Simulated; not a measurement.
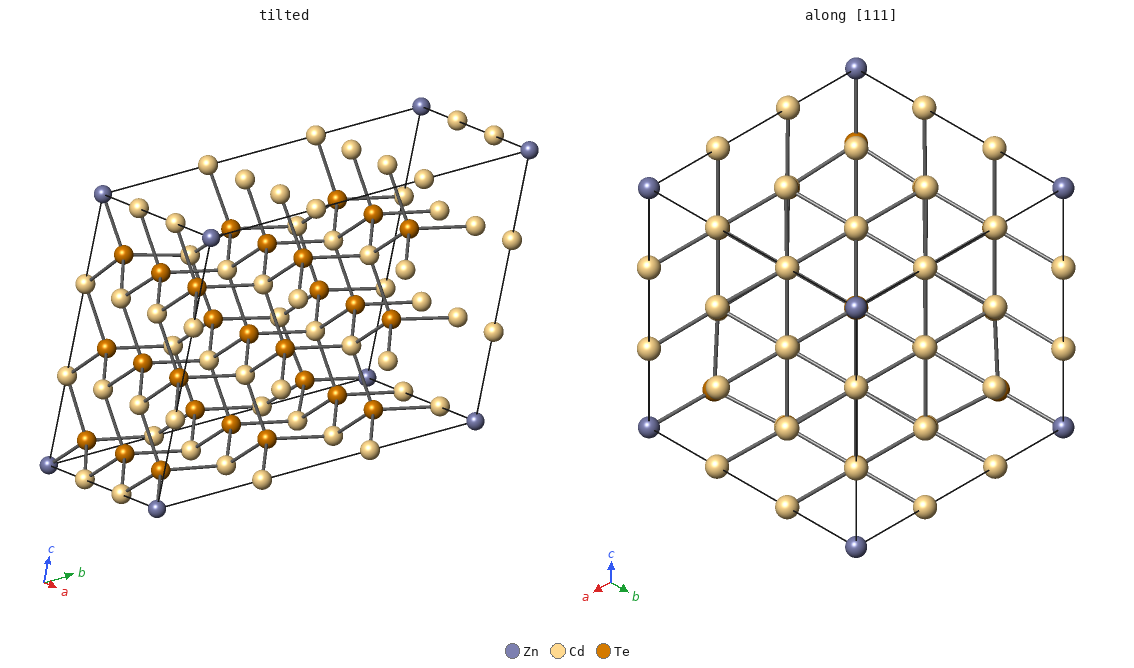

A ball-and-stick picture of a crystal structure, seen slightly off an axis and along [111]. The lines enclose the simulation cell; boundary atoms appear with their images. Cell: a = 13.322 Å, b = 13.322 Å, c = 13.322 Å, α = 60.00°, β = 60.00°, γ = 60.00°.

- The solid is ZnCd$_{26}$Te$_{27}$.
- Space group F-43m (No. 216), lattice face-centred cubic.
- Cell content 1 Zn, 26 Cd, 27 Te; Z = 1.
- Each Zn atom is coordinated by four Te in a tetrahedral arrangement at about 2.6 Å. About every Cd there are four Te in a tetrahedral arrangement at about 2.7 Å.
- With all contacts inside bonding distance counted, the coordination numbers are Te 4.
- The bonds build a three-dimensional framework.

Its origin is a structure as deposited in the Crystallography Open Database, repeated into a supercell with a point defect put in. The atoms were relaxed in a fixed cell with the program, DFT, PBE, plane-wave PAW, scalar-relativistic, frozen cores.

At this level of theory the cell isn't at rest (compressed, at 8 GPa), so its distances can differ from those at equilibrium, the more so the softer the solid.

The run behind this (54 atoms in its input) took 89 s of wall time on 4 threads of AMD EPYC 9R45 (Zen 5), with a peak memory of 5.9 GiB. Launch command: `dft run input.yaml --threads 4 --pin off --max-ram 8192MiB --backend cpu --events-out ev --progress --plain --runs-dir out`. The host was shared, and the program was a development build.
